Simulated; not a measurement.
## Band-structure calculation of C

- system: C (P6₃/mmc, 4 atoms in the cell)
- method: DFT, PBE, all-electron PAW with datasets made for the crystal, scalar-relativistic, no spin polarisation

The structure derives from an entry of the Crystallography Open Database. It belongs to a series of runs on one base structure; here: datasets made for the crystal in place of LAPW. Figures and captions count atoms from 1; the log counts them from 0 in places.

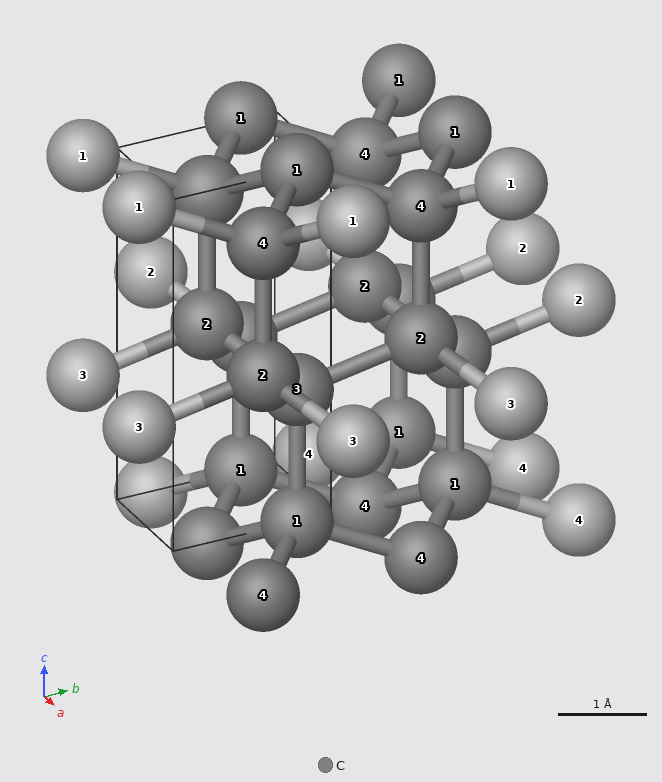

Figure 1. The structure as given in the input (ball-and-stick view of the cell of the calculation, repeated 2 × 2 × 1, seen slightly off an axis; neighbours outside the cell are drawn fainter; atoms are numbered from 1 in the order of the input).

Summary

- outcome: converged
- space group (tolerance 0.01 Å): P6₃/mmc (194)
- electrons in bands: 16
- free energy: −4146.8147 eV
- Fermi energy: 15.631 eV
- gap on the k-point mesh: 3.46 eV
- pressure: 3.16 GPa
- field gradient V_zz (10²¹ V/m²): C 0.0502, C 0.0502, C 0.0502, C 0.0502
- largest force (length of the vector): 0.040 eV/Å
- hardware: 1 thread of an x86-64 CPU, shared host
- wall time: 12 s
- peak memory: 0.52 GiB

The input
```yaml
crystal:
  lattice:
    - [2.5220988435, 0.0, 0.0]
    - [-1.2610494217, 2.1842016693, 0.0]
    - [0.0, 0.0, 4.1186]
  atoms:
    - { symbol: C, position: [0.3333333333, 0.6666666667, 0.0625] }
    - { symbol: C, position: [0.6666666667, 0.3333333333, 0.5625] }
    - { symbol: C, position: [0.3333333333, 0.6666666667, 0.4375] }
    - { symbol: C, position: [0.6666666667, 0.3333333333, 0.9375] }
kpoints:
  mp_grid: { grid: [16, 16, 9] }
  band_path:
    path:
      - [0.0, 0.0, 0.0]
      - [0.5, 0.0, 0.0]
      - [0.3333333333, 0.3333333333, 0.0]
      - [0.0, 0.0, 0.0]
      - [0.0, 0.0, 0.5]
      - [0.5, 0.0, 0.5]
      - [0.3333333333, 0.3333333333, 0.5]
      - [0.0, 0.0, 0.5]
      - [0.5, 0.0, 0.5]
    npoints: 8
scf:
  occupations: { method: fermi_dirac, width: 0.05 }
hamiltonian:
  xc: pbe
  pseudopotentials: { kind: all_electron, datasets: crystal }
output:
  forces: true
  stress: true
  eigenvalues: true
  efg: { contact_densities: true }
```

Run as:
```bash
dft run input.yaml --threads 1 --pin off --max-ram 3072MiB --backend cpu --events-out ev --progress --plain --runs-dir out
```

What the program printed
```
hamiltonian.pseudopotentials.datasets: crystal makes datasets for this crystal and solves the spheres of its atoms anew in each pass: cutoff 540.0 eV, the density's 2160.0 eV; recipe 0ebc3ed7170b.33, for an error of 0.50 meV an atom under PBE, 2.0 meV for the cell; an energy difference from a run of another recipe may be off by several times the error for the cell, under r2SCAN by more, where some 0.1 meV an atom stays at smaller errors; C in spheres of 0.767 Å, 4 of its electrons in bands
band count auto-derived: 13 (N_el = 16.0; filled up to band 8; 12 by the electrons, moments and atoms)
Engine: dft, x86_64-unknown-linux-gnu
Pseudopotentials: kind: all_electron
Pseudopotential: C, paw, valence charge 4, recommended cutoff 540 eV (normal), crystal/all_electron/pbe/scalar/gaussian/C, Koelling and Harmon's equation, gaussian nucleus
Functional definition: PBE
  parameter kappa = 0.804
  parameter beta = 0.06672455060314922
  exchange = pbe_x(kappa = kappa, mu = beta*pi^2/3)
  correlation = pbe_c(beta = beta)
Crystal: 4 atoms, lattice volume = 22.688 Å³
Basis set: ecut = 540 eV, 663 PW (Γ), exchange–correlation on 40×40×64 points (8 copies of the dense FFT grid, shifted against one another)
Bands: 13, of which v1, the nominal top of the filled ones, is band 8 counted from 1 (7 counted from 0)
Symmetry: 24 space group operations
Space group: P63/mmc (ITA 194), of the structure as read, at distance tolerance 2.8e-5 Å
k-points: 150 of 2304
Non-local potential: C, projectors of the file, l = 0: 1, l = 1: 1
PAW form: soft (Blöchl's): semilocal exchange-correlation on the pseudo side does not see the compensation charge
PAW one-centre angular grid: C, 110 points (default); XC on its mesh's 1881 points in the sphere
Initial density: superposition of atomic densities (neutral atoms: chi_scale 0, normalization atom)
Initial wavefunctions: pseudopotential atomic-orbital guess
Functional: x = pbe(κ = 0.804, μ = 0.2195149727645171), c = pbe(β = 0.06672455060314922)
iter 1 solved again at ethr=2.05e-2 eV; its pass at ethr=1.00e-1 eV (dr2=3.28e0 eV) is discarded
SCF iter   1: F=—  HF=-4147.649196 eV  |F-HF|=—  |Δ(HF+E_count)|=         —  Δρ=1.47e-1  dr2=3.36e0  ethr=2.05e-2  ⟨swp⟩=2.0  Hψ=11576  notcnv=0
preconditioner: auto → none  [insulator: Δε(μ)=4.502 eV  Ē_g=17.719 eV  σ=0.050 eV  W_gap=1.00  n_scr=2 (ndim 8)  ℏωp=31.2 eV  f_vac=0.000  D(μ)=0.00/eV (n_scr^D=0)  ε∞_Penn≈4.1]
SCF iter   2: F=—  HF=-4146.825610 eV  |F-HF|=—  |Δ(HF+E_count)|=   8.24e-1  Δρ=5.87e-2  dr2=4.68e-1  ethr=2.05e-2  ⟨swp⟩=2.7  Hψ=4070  notcnv=0
iter 3 solved again at ethr=9.85e-6 eV; its pass at ethr=2.92e-3 eV (dr2=1.58e-3 eV) is discarded
SCF iter   3: F=—  HF=-4146.811601 eV  |F-HF|=—  |Δ(HF+E_count)|=   1.40e-2  Δρ=5.14e-3  dr2=1.65e-3  ethr=9.85e-6  ⟨swp⟩=4.0  Hψ=11096  notcnv=0  defer=30
SCF iter   4: F=—  HF=-4146.814325 eV  |F-HF|=—  |Δ(HF+E_count)|=   2.72e-3  Δρ=1.45e-3  dr2=1.25e-4  ethr=9.85e-6  ⟨swp⟩=2.1  Hψ=3265  notcnv=0  defer=8
SCF iter   5: F=—  HF=-4146.814734 eV  |F-HF|=—  |Δ(HF+E_count)|=   4.10e-4  Δρ=1.25e-4  dr2=6.95e-7  ethr=7.84e-7  ⟨swp⟩=3.0  Hψ=5199  notcnv=0  defer=5
SCF iter   6: F=-4146.814743 eV  HF=-4146.814743 eV  |F-HF|=1.16e-7  |Δ(HF+E_count)|=   8.65e-6  Δρ=3.66e-5  dr2=2.34e-8  ethr=4.35e-9  ⟨swp⟩=3.0  Hψ=4388  notcnv=0  defer=2
SCF 1 converged in 6 iterations: F = -4146.814740 eV  dr2 = 2.34e-8
  Residual-converged pass: ⟨swp⟩=4.0  Hψ=4947  notcnv=0  max |occ|·‖R‖ = 6.5e-6 eV (tolerance 6.7e-6 eV)  dr2=2.32e-8  dr2_onsite=9.39e-9  max |Δocc| = 4.4e-21
  greatest PAW one-centre occupation: 0.346 electrons in one spin orbital (limit 2), on the C atom at site 2 (counted from 0), in its partial waves of l = 0
```

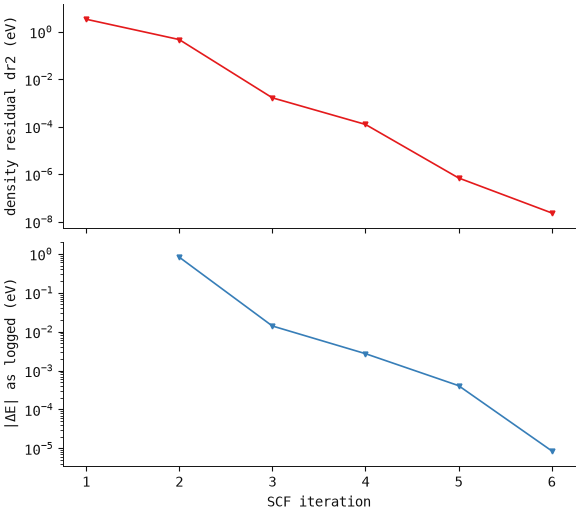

Figure 2. Convergence of the self-consistent field: density residual dr2 and size of the energy change against the SCF iteration. The residual falls at every step.

```
NSCF: frozen V_eff on 65 k-points
SCF converged after 6 iterations
Free energy (F): -4146.814740 eV
Harris-Foulkes:  -4146.814740 eV  (|F-HF|=1.16e-7)
Internal energy: -4146.814740 eV  (E = F + TS)
E sigma→0 (E₀):  -4146.814740 eV
Past the cutoff: the bands carry plane waves up to 1.75 times it, of which those up to 1.5 times it add -0.000191 eV an atom, each by itself; the spheres take 0.000113 eV an atom off the energy for waves past 1.75 times it
By the cutoff:   a pressure is off by up to 0.008 GPa (1.2 times the spheres' own share and the shells' term, over an atom's volume, and 0.004 GPa: a bound that held against runs at twice the plane waves)
Past the cutoffs: a stress includes 0.0022 GPa for waves and charges beyond them, in addition to the slope of what the spheres take
In the spheres:  the bands' charges fall short by 1.6e-6 e at most (sound up to 1e-3)
Fermi energy:    15.630706 eV
--- Per-component energies (eV) ---
  E_band       = 74.591716
  E_kinetic    = 369.373509
  E_local      = -137.349960  (includes V_loc(G=0)·N_el)
  E_nonlocal   = 3.663402
  E_hartree    = 54.652702
  E_xc         = -185.392239
  E_vxc        = -240.984447  (∫ρ·V_xc dr)
  E_paw        = -3843.151118  (= ΣΔE_a)
  E_vpaw       = -315.696680  (= ΣTr[D̂ρ^β])
  E_ewald      = -694.890538
  E_smearing   = -0.000000  (= −TS)
  E_closure    = 286.279502  (closes the sum)
  Σ components = -4146.814740   (vs F -4146.814740, Δ=0.00e0)
  The terms above E_closure are by the made datasets' own strengths, without shells solved beside the bands.
--- Forces (eV/Å), atoms counted from 1 ---
  atom   1  C      0.00000000    -0.00000000     0.04024649
  atom   2  C     -0.00000000     0.00000000     0.04024649
  atom   3  C      0.00000000    -0.00000000    -0.04024649
  atom   4  C     -0.00000000     0.00000000    -0.04024649
  max |Σ_I F_I| component: 5.55e-17 eV/Å
--- Stress (GPa, compression-positive) ---
       -5.133112      -0.000000       0.000000
       -0.000000      -5.133112      -0.000000
        0.000000      -0.000000      19.736590
  P = ⅓ Tr σ = 3.1568 GPa (31.568 kbar)
--- PAW observables at the nuclei: V_zz in 10²¹ V/m², potentials from the cell's mean, atoms counted from 1 ---
  atom   1  C  V_zz =    +0.050166   η = 0.0000   by run symmetry: allowed
            electrostatic potential = -419.232519 V   contact ρ = 866.513608 e/Å³
  atom   2  C  V_zz =    +0.050166   η = 0.0000   by run symmetry: allowed
            electrostatic potential = -419.232519 V   contact ρ = 866.513608 e/Å³
  atom   3  C  V_zz =    +0.050166   η = 0.0000   by run symmetry: allowed
            electrostatic potential = -419.232519 V   contact ρ = 866.513608 e/Å³
  atom   4  C  V_zz =    +0.050166   η = 0.0000   by run symmetry: allowed
            electrostatic potential = -419.232519 V   contact ρ = 866.513608 e/Å³
--- Band table (eV; the first three rows and the last of 150) ---
  k-point 0: bands = ["-7.8644", "-2.0206", "0.2240", "10.6450", "10.6450", "13.4679", "13.9228", "13.9228", "18.6861", "18.6861", "19.7643"]
  k-point 1: bands = ["-7.7787", "-2.6930", "1.0396", "10.7139", "10.7139", "12.9466", "13.7583", "13.7583", "18.8610", "18.8610", "19.9948"]
  k-point 2: bands = ["-7.5217", "-3.7898", "2.5620", "10.9177", "10.9177", "11.6371", "13.3355", "13.3355", "19.3231", "19.3231", "20.4704"]
  k-point 149: bands = ["-0.2497", "0.1876", "1.4124", "1.8388", "4.2390", "4.9200", "9.5471", "9.7351", "21.6601", "21.7246", "22.4391"]
```

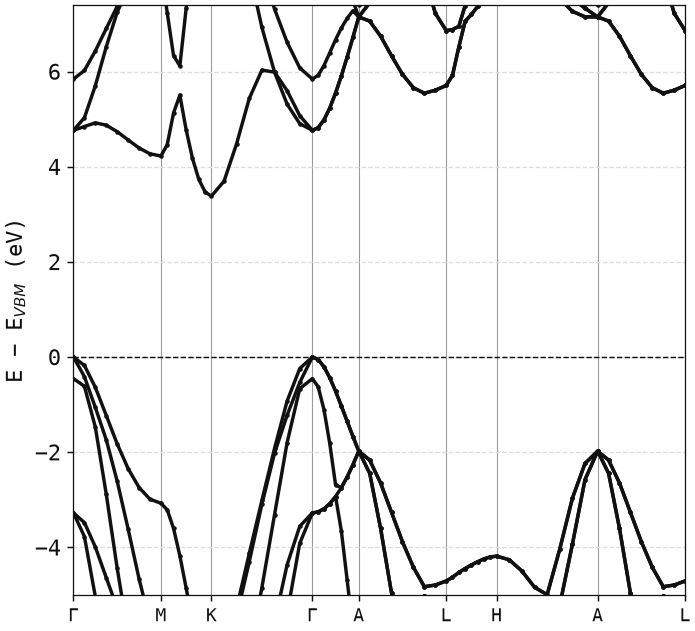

Figure 3. Band structure along Γ–M–K–Γ–A–L–H–A–L, with energies from the valence-band top. There is a gap of 3.38 eV on this path, indirect, from Γ to K.
